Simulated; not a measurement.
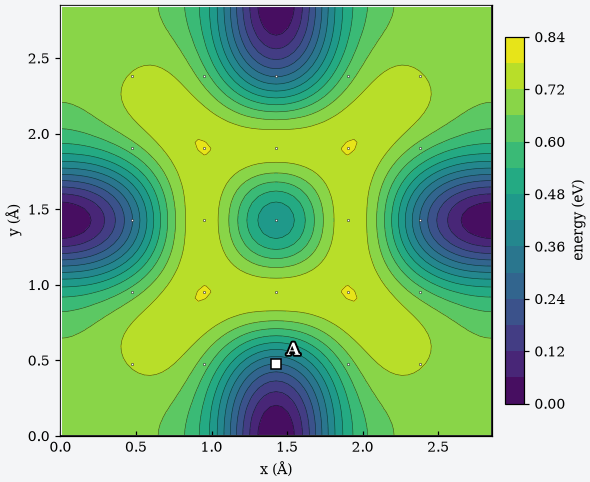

O on a W(100) slab cut from the Fm-3m phase, its upper half relaxed before the scan (3 atoms of substrate and one adsorbate in a 1 × 1 cell). O is moved over the surface cell; relaxed at each place: the height of the adsorbate's atoms; substrate rigid; the origin of the map has the adsorbate above W3. Places are given modulo a cell vector. The map is drawn in real space over the plane of the surface. The scan uses a 6 × 6 grid; 10 points were computed and 26 follow by symmetry. All energies are given in eV relative to the lowest grid point. With one adsorbate in each 1 × 1 cell, its nearest image is 2.9 Å away, so neighbouring adsorbates interact. The runs have no spin polarisation; a magnetic state may lie lower. Theory: DFT PBE, scalar-relativistic, plane waves, PAW. Settings: cutoff 420 eV, k-mesh 9×9×1, gaussian smearing 0.1 eV, no spin polarisation.

In the figure: filled contours, dots at the grid points, the outline of one cell of the plane, the point A. Between grid points the surface is interpolated.

> Which way does the force act at A, and how strong is it?

A, at (3/6, 1/6) of the cell vectors, is not a stationary point. The computed force is 1.2 eV/Å in the plane, pointing down in the picture (components 0.0 and −1.2 eV/Å).

PAW datasets: the set soft_1.

Time and hardware: a run of the calculation behind this (4 atoms in its input) needed 6.5 min (wall time) on one thread of AMD EPYC 7R43 (Zen 3). The command was `dft run input.yaml --threads 1 --pin off --max-ram 3072MiB --backend cpu --events-out ev --progress --plain --runs-dir out`. The host was shared with other jobs. The program was a development build.
